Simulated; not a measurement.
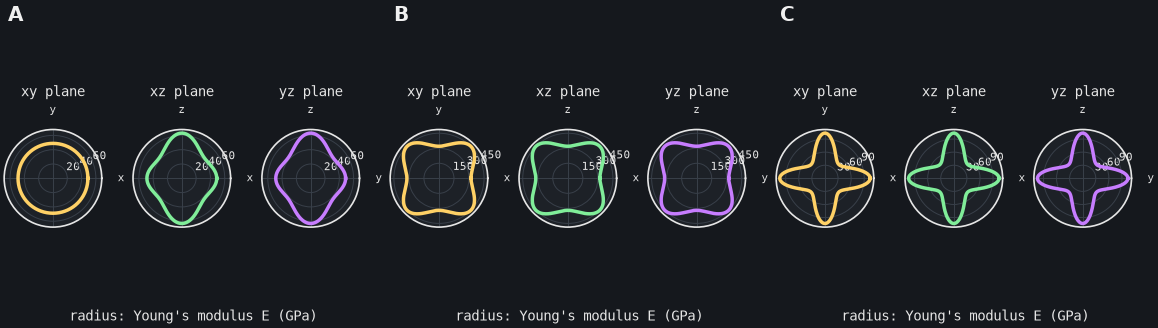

Each panel shows the Young's modulus as a function of direction in the xy, xz and yz planes for one of these solids: CdS, P6_3mc (No. 186), 26.0 Å³/atom, ions relaxed; SiC, F-43m (No. 216), 10.5 Å³/atom, ions relaxed; TePb, Fm-3m (No. 225), 35.4 Å³/atom, ions relaxed.

How it was computed, with an electronic-structure code: elastic stress-strain coefficients at zero temperature from small strains of the given cell, Voigt order xx yy zz yz xz xy, Cartesian axes of the cell vectors; plane waves with PAW datasets, Γ-centred k mesh. Level: PBE, no spin polarisation.

Which panel belongs to which solid?

A is CdS (E along x, y, z: 48.8, 48.8, 63.2 GPa); B is SiC (E along x, y, z: 320, 320, 320 GPa); C is TePb (E along x, y, z: 104, 104, 104 GPa).

Cost: 3 timed runs behind this (PBE elastic-constant; inputs of 2 to 4 atoms) took 13 s to 6.7 min of wall time each, on one thread of various Intel Xeon processors. The hosts were shared with other jobs. The program was a development build.
